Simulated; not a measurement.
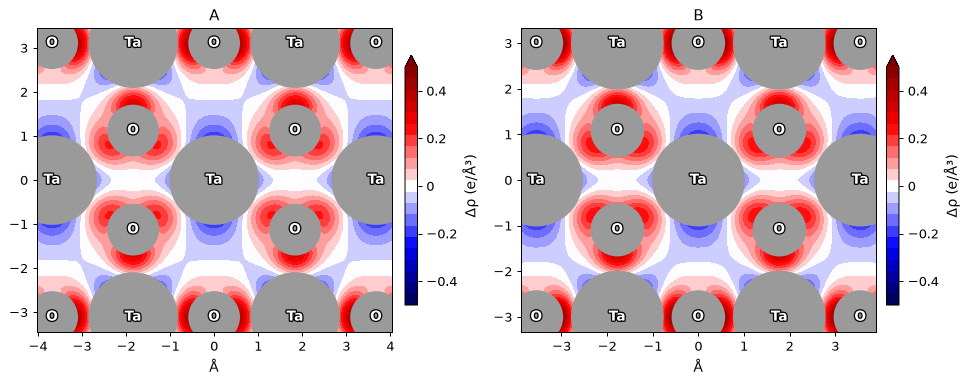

Ta2O5: deformation density on the (010) plane of the conventional cell at two volumes, with the same fractional coordinates and one colour scale. Grey discs cover the cores. Panel B has 90 % of the volume of panel A.

Space group Pmmm; not relaxed (largest force 0.8 eV/Å).

Computed with an electronic-structure code, DFT PBEsol, scalar-relativistic, plane waves, PAW.

What changes between the database cell and the scaled one?

The pressure is 3 GPa in A and 37 GPa in B.
- Bader charges in A: Ta +2.93 and O −1.20 to −1.10 e; in B: Ta +2.96 and O −1.21 to −1.11 e.
- The rearranged charge is 0.32 e an atom in A and 0.33 e in B.
- The scaled cell isn't relaxed: forces reach 1.5 eV/Å.

Of two timed runs behind this (inputs of 7 atoms), the shorter took 72 s of wall time and the longer 74 s, on 2 threads of Arm Neoverse N1. The hosts were shared with other jobs. The program was a development build.
